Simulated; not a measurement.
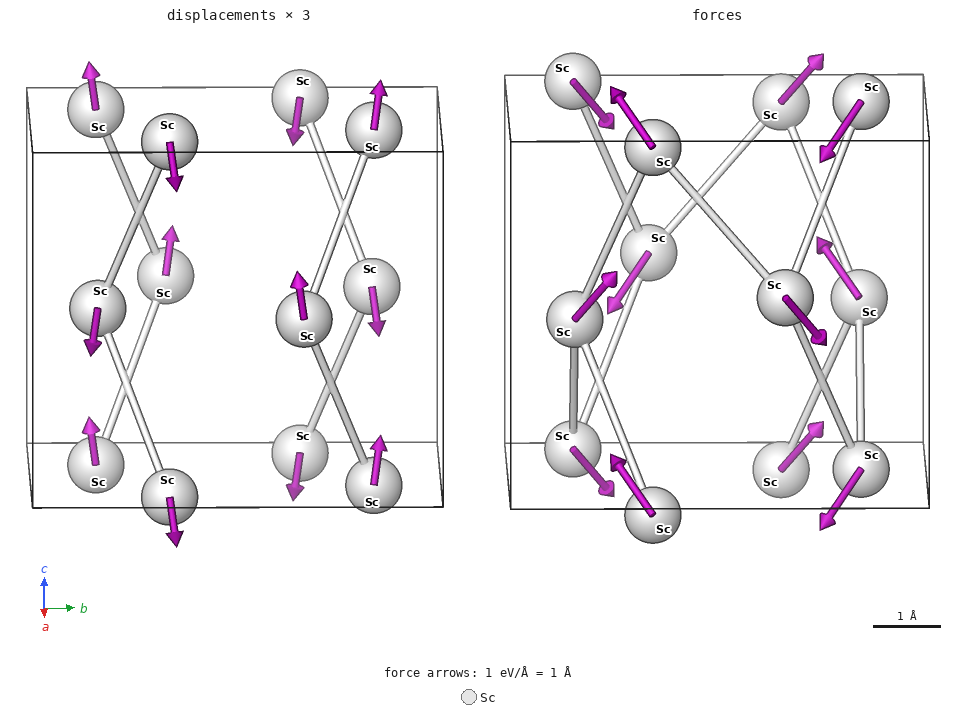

Left: a symmetric starting cell of Sc, with purple arrows for the displacements applied to it (without the part that the change of the cell carries along). Right: the displaced structure with the computed forces. Besides, the cell is strained by +3.5 % along c and +2.0 % across it (volume +7.7 %). Style: ball-and-stick. Shown: the conventional cell (2 times the calculation's cell), from a free direction. Lengths and directions refer to the drawn axes.

These are results of DFT PBEsol, scalar-relativistic, plane waves, PAW, not measurements. Set-up: plane-wave cutoff 420 eV; k-point mesh 10 × 10 × 10; occupations gaussian; smearing width 0.1 eV; no spin polarisation.

Question: Where do the forces point?

Answer: Atoms are displaced by 0.26 Å relative to the cell. No relaxation follows. The starting cell wasn't computed here and needn't be at equilibrium, so the pressure needn't be due to the change alone. Near-neighbour distances before and after: Sc–Sc 3.378 → 3.037 Å, Sc–Sc 3.098 → 3.245 Å, Sc–Sc 2.860 → 2.816 Å. The space group (tolerance 0.01 Å) goes from I4/mcm (No. 140) to I-42m (No. 121). The pressure is −2.9 GPa (not all of it need come from the change, since the unchanged cell can be under pressure at this level too). The principal stresses (compression positive) are −3.1 GPa along c and −2.8 GPa across it. The largest forces, 1.2 eV/Å, act on 4 Sc atoms of the calculation's cell. The forces mostly point back along the displacements (cosine −0.81).

Cost: the PBEsol single point behind this (4 atoms in its input) needed 38 s (wall time) on one thread (processor not recorded). The program was a development build.
